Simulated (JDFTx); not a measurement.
## A series of single points on Zr

System: Zr (P6₃/mmc, 2 atoms in the cell).
Method: Kohn-Sham DFT of a periodic cell, PBEsol, PseudoDojo-SR-PBEsol-0.4.1-standard, no spin polarisation (JDFTx 1.7.0 (patched build)).

The 7 runs differ only in the geometry, by an even scaling of the cell at fixed fractional positions. The structure derives from an entry of the Crystallography Open Database.

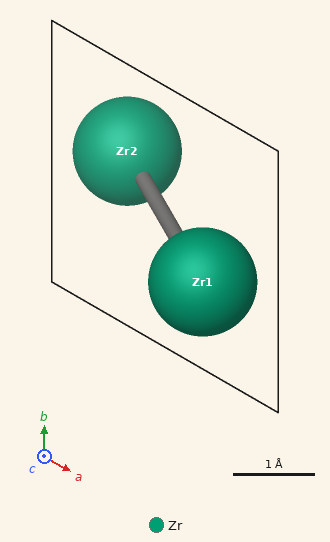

Figure 1. The structure of run 4 (ball-and-stick view of the cell of the calculation, along the c axis; atoms are numbered from 1 in the order of the input). An atom can appear more than once, as a periodic image.

## Input of run 4
```
lattice \
    6.1075948348    -3.0537974174     0.0000000000 \
    0.0000000000     5.2893322829     0.0000000000 \
    0.0000000000     0.0000000000     9.7264203634
coords-type Lattice
ion Zr     0.6666666667     0.3333333333     0.7500000000 1
ion Zr     0.3333333333     0.6666666667     0.2500000000 1

ion-species pseudo/Zr.upf
elec-cutoff 33 264
elec-ex-corr gga-PBEsol
kpoint-folding 9 9 5
elec-smearing Fermi 0.0018374661
elec-n-bands 18
electronic-SCF nIterations 100 energyDiffThreshold 1e-09
electronic-minimize nIterations 30 energyDiffThreshold 1e-7
forces-output-coords Cartesian

dump-name run.$VAR
dump End Ecomponents EigStats BandEigs Kpoints Forces Stress ElecDensity Dtot KEdensity
```

Command:
```bash
jdftx -c 1 -i Zr.in -o Zr.out
```

Run 6 differs from it as follows:
```diff
-    6.1075948348    -3.0537974174     0.0000000000 \
-    0.0000000000     5.2893322829     0.0000000000 \
-    0.0000000000     0.0000000000     9.7264203634
+    6.1879671415    -3.0939835708     0.0000000000 \
+    0.0000000000     5.3589367423     0.0000000000 \
+    0.0000000000     0.0000000000     9.8544142568
```

## Results, with one run withheld

| run | volume per atom (Å³) | free energy per atom, from the lowest run given (meV) | pressure (GPa) |
| --- | --- | --- | --- |
| 1 | 21.884 | 5.26 | 2.91 |
| 2 | 22.350 | 0.00 | 0.69 |
| 3 | 22.815 | 0.93 | −1.35 |
| 4 | 23.281 | 7.51 | −3.21 |
| 5 | 23.746 | 19.28 | −4.92 |
| 6 | 24.212 | ? | ? |
| 7 | 24.678 | 56.70 | −7.92 |

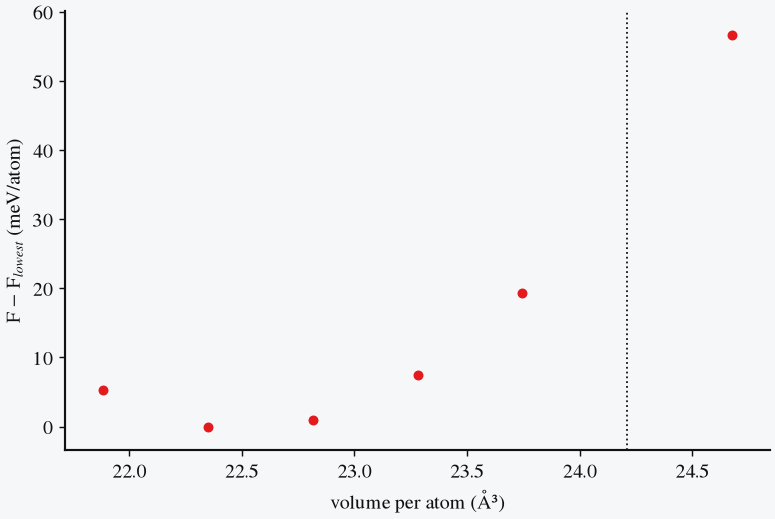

Figure 2. Free energy per atom of the runs given; the dotted line marks run 6.

What should run 6 give?

A cubic polynomial in V^(−2/3) (the Birch–Murnaghan form), fitted to the 6 runs given, misses them by at most 0.01 meV per atom. With x = V^(−2/3) − 0.12330 Å⁻², it reads F = 4.269 − 4329.7 x + 1.0208e+06 x² − 2.9397e+06 x³ (meV per atom). At run 6 it gives 35.81 meV per atom, and the run itself gives 35.82. The slope of the fit gives a pressure −dF/dV of −6.46 GPa there, and the run prints −6.48 GPa. The fit has its minimum at 22.508 Å³ per atom, where V d²F/dV² gives 99.8 GPa. Cell shape and fractional positions are held, so this is the stiffness under even scaling; the relaxed bulk modulus wasn't computed.

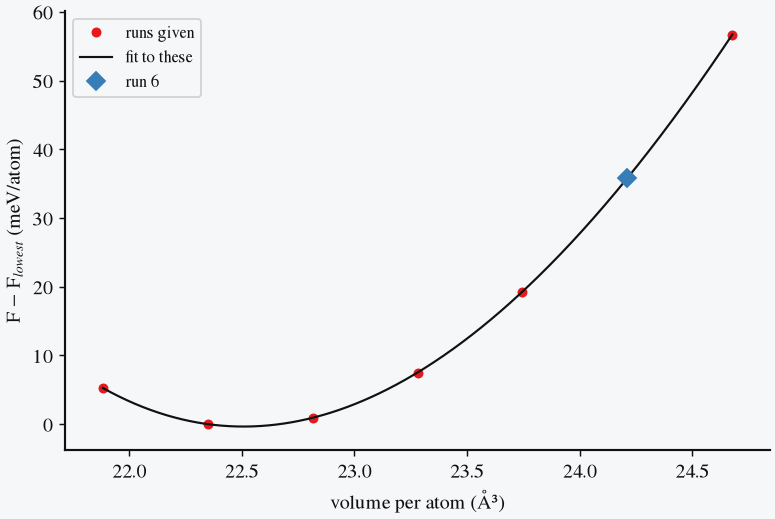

Figure 3. The fit and the withheld run.

## Some lines of the output (run 6)
```
[...]
unit cell volume = 326.781
     Etot =      -94.7873211324907743
        F =      -94.7878987004987721
	HOMO-LUMO gap: +0.001575
	Optical gap  : +0.008759 at state 2 ( [ +0.000000 +0.000000 +0.400000 ] spin 0 )
```

Time and hardware: 7 timed runs behind this (PBEsol equation of state; inputs of 2 atoms) needed 30 to 50 s of wall time each (median 33 s), on one thread of Intel Xeon 6975P-C (Granite Rapids). The hosts were shared with other jobs, which can slow a run.
